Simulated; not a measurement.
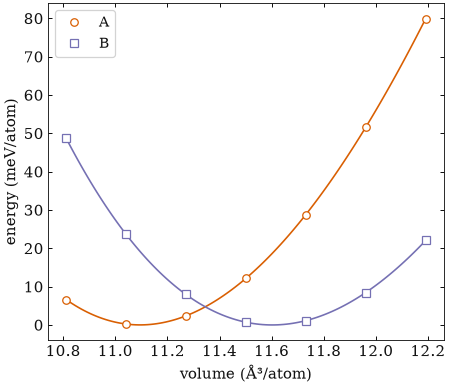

The figure compares two calculations of the energy against volume, each curve from its own zero. The first is for Cr, space group Cmcm (No. 63).

The cell holds 2 atoms.

Calculation: plane-wave DFT, collinear spins; energies at scaled volumes of the given cell, shape and fractions fixed, counted from the fit's minimum, third-order Birch-Murnaghan fit. Level: LDA, collinear spin.

- k mesh: 13×13×7
- occupations: Fermi–Dirac
- smearing width: 0.05 eV
- potentials: built-in PAW
- wave cutoff: 420 eV
- density cutoff: 1680 eV

In the second, the level changes from LDA to r2SCAN. The second calculation uses wave cutoff 500.0 eV.

Question: Which of A and B is the second calculation, and what did the change do?

Answer: B. The equilibrium volume rises from 11.10 to 11.60 Å³/atom (+4.5 %) and the bulk modulus falls from 279 to 257 GPa (−7.9 %).

For LDA, limits of the calculation: the atomic fractions, and in a volume scan the shape, are frozen while scaling, which makes layered, chain and framework solids too stiff.

For r2SCAN, limits of the calculation: state may lie high; the atomic fractions, and in a volume scan the shape, are frozen while scaling, which makes layered, chain and framework solids too stiff.

V0 and the bulk modulus come from third-order Birch–Murnaghan fits.

Wall time of the runs with 2 atoms in the input: LDA single point (7 runs), 15 to 19 s each; r2SCAN single point (7 runs), 49 to 63 s each; LDA equation of state, 1.9 min; r2SCAN equation of state, 6.5 min. They ran on 2 threads of Intel Xeon at 2.5 GHz (Skylake/Cascade Lake). Each time covers all that its run computed. The hosts were shared with other jobs. The program was a development build.
